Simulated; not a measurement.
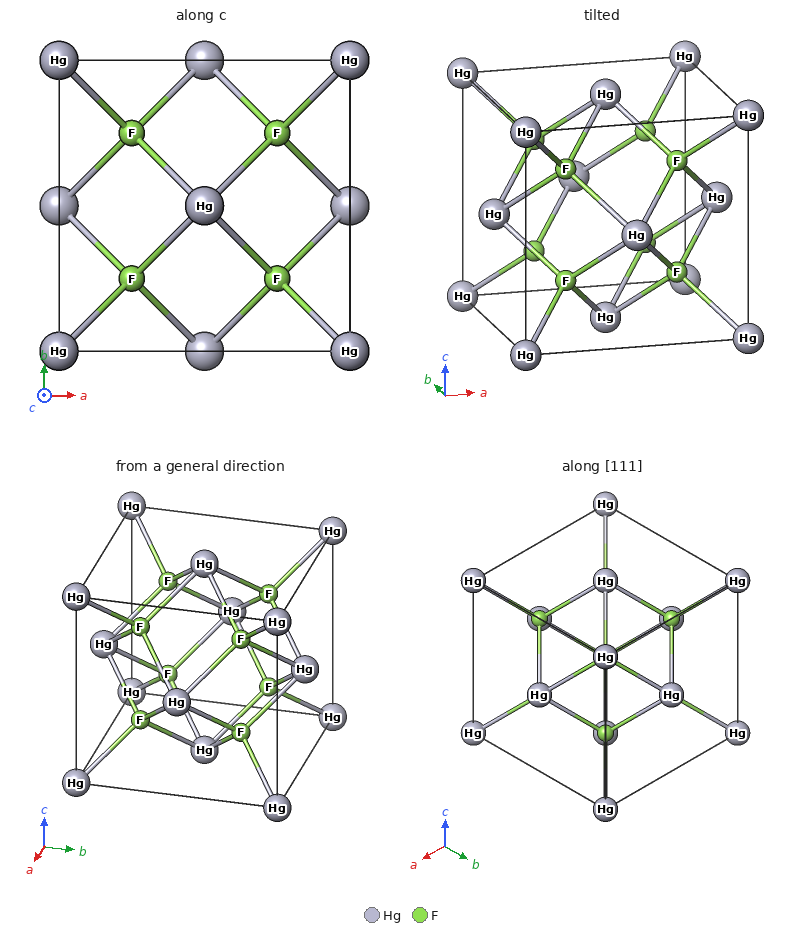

View along the c axis, slightly off an axis, from a general direction and along [111], drawn as a ball-and-stick model. The parallelepiped is the conventional unit cell.

Bonds shown: F–Hg up to 2.46 Å (cut-off distances).

Question: Read off the composition.

Answer: HgF2. The cell holds 4 Hg, 8 F, counting shared atoms by their share.

Question: Which Bravais lattice does it have?

Answer: Face-centred cubic.

Question: What is the coordination of F?

Answer: Four Hg in a tetrahedral arrangement.

Question: Describe the bonded network.

Answer: The bonds build a three-dimensional framework.

The structure comes from a structure listed in the Materials Project. Earlier steps of the study may have refined or changed the cell and positions. A calculation with the program used it as input.

At this level of theory the cell isn't at rest (compressed, at 11 GPa), so its distances can differ from those at equilibrium, the more so the softer the solid.

Timing: the PBE single point behind this (3 atoms in its input) needed 1.3 s of wall time on one thread (processor not recorded). Command: `dft run input.yaml --threads 1 --pin off --max-ram 1331MiB --backend cpu --events-out ev --progress --plain --runs-dir out`. The program was a development build.
